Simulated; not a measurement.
FeSi2: several calculations on one system

**1. Vibrations**

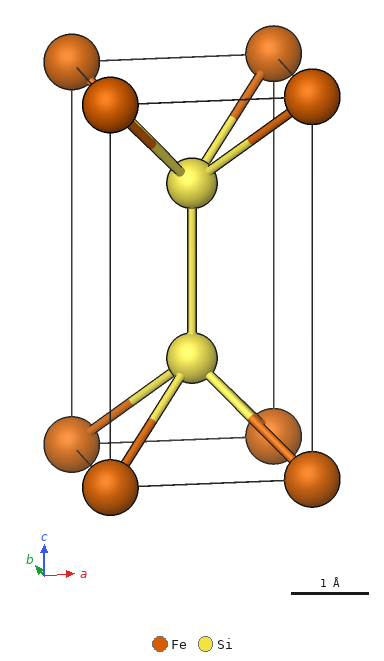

Phonons of crystalline FeSi₂, space group P4/mmm (No. 123), at the zone centre. The picture is a ball-and-stick view of the cell of the calculation, seen slightly off an axis.

Method: DFT PBEsol, scalar-relativistic, plane waves, PAW.

Input
```yaml
crystal:
  lattice:
    - [2.6793823688, 0.0, 0.0]
    - [0.0, 2.6793823688, 0.0]
    - [0.0, 0.0, 5.104768023]
  atoms:
    - { symbol: Fe, position: [0.0, 0.0, 0.0] }
    - { symbol: Si, position: [0.5, 0.5, 0.2716124498] }
    - { symbol: Si, position: [0.5, 0.5, 0.7283875502] }
basis:
  ecutwfc: 420
kpoints:
  mp_grid: { grid: [16, 16, 8] }
hamiltonian:
  xc: pbesol
scf:
  occupations: { method: fermi_dirac, width: 0.15 }
output:
  eigenvalues: true
phonons:
  method: dfpt
  eigenvectors: true
```

Launched with:
```bash
dft run input.yaml --threads 1 --pin off --max-ram 3072MiB --backend cpu --events-out ev --progress --plain --runs-dir out
```

The frequencies depend somewhat on the k-mesh and the smearing.

Which optical modes does it have, at what frequencies, and is it stable there?

Answer. The calculation's cell holds 3 atoms, so there are 6 optical modes, in 4 levels. The optical modes span E_g + E_u + A₂u + A₁g. No level is unstable.

```json
{"level": "1", "symmetry": "E_g", "frequency (cm⁻¹)": "229", "activity": "Raman-active"}
{"level": "2", "symmetry": "E_u", "frequency (cm⁻¹)": "292", "activity": "infrared-active"}
{"level": "3", "symmetry": "A₂u", "frequency (cm⁻¹)": "363", "activity": "infrared-active"}
{"level": "4", "symmetry": "A₁g", "frequency (cm⁻¹)": "553", "activity": "Raman-active"}
```

In this calculation the crystal has no gap, so free carriers would screen its infrared response.

The modes drawn as arrows (one member of each degenerate set):

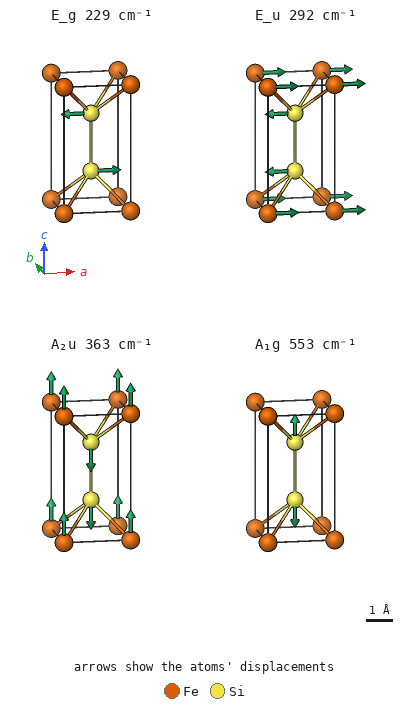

Limits of the set-up: an element that often carries a moment was run without spin polarisation.

**2. Vibrations**

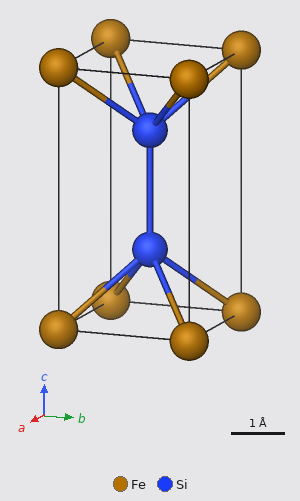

Normal modes of solid FeSi$_{2}$ at 0.98 times its rest volume, at the zone centre. A ball-and-stick model of the cell of the calculation, seen slightly off an axis.

Theory: DFT PBEsol, scalar-relativistic, plane waves, PAW. Settings: plane-wave cutoff 420 eV; k-point mesh 16 × 16 × 8; occupations fermi dirac; smearing width 0.15 eV; no spin polarisation.

The frequencies depend somewhat on the k-mesh and the smearing.

### Which optical modes does it have, at what frequencies, and is it stable there?

The calculation's cell holds 3 atoms, so there are 6 optical modes, in 4 levels. The optical modes span E_g + E_u + A₂u + A₁g. No level is unstable.

| level | symmetry | frequency (cm⁻¹) | activity |
| --- | --- | --- | --- |
| 1 | E_g | 234 | Raman-active |
| 2 | E_u | 303 | infrared-active |
| 3 | A₂u | 374 | infrared-active |
| 4 | A₁g | 570 | Raman-active |

In this calculation the crystal has no gap, so free carriers would screen its infrared response.

The displacement patterns (one member of each degenerate set):

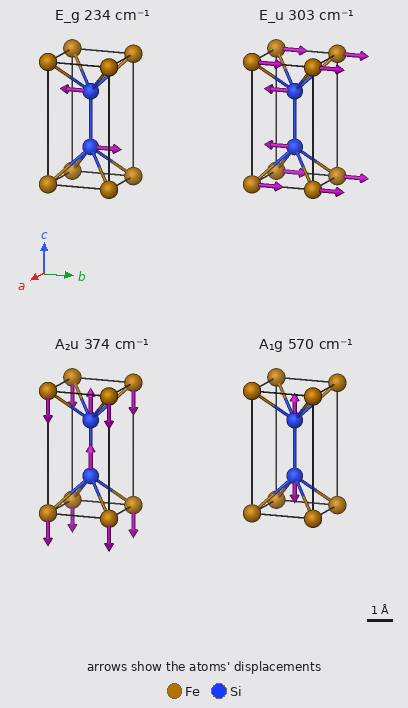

Limits of the set-up: an element that often carries a moment was run without spin polarisation.

**3. One mode**

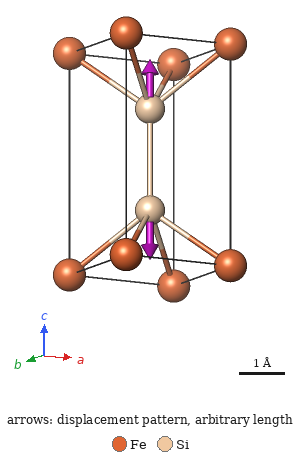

One vibrational mode of solid FeSi₂ at the zone centre. The purple arrows give the relative displacements of the atoms. The picture is a ball-and-stick view of the cell of the calculation, seen from a free direction.

All numbers below come from DFT LDA, scalar-relativistic, plane waves, PAW. Settings: plane-wave cutoff 420 eV; k-point mesh 16 × 16 × 8; occupations fermi dirac; smearing width 0.15 eV; no spin polarisation.

The frequencies depend somewhat on the k-mesh and the smearing.

### Describe the mode and give its frequency.

This is the A₁g mode at 560 cm⁻¹, the highest optical level, Raman-active by symmetry. The Fe atoms stay at rest; all motion is along c; atoms of one kind move against one another, with no net shift of their sublattice; it stretches short Si–Si bonds (2.32 Å).

Limits of the set-up: an element that often carries a moment was run without spin polarisation.

Wall times: LDA phonon run, 1.9 min; PBEsol phonon run (2 runs), 2.3 to 3.1 min each. They ran on one thread of Arm Neoverse N1 or Arm Neoverse V1. The times give a sense of scale, and aren't a controlled comparison. The hosts were shared, and the program was a development build.
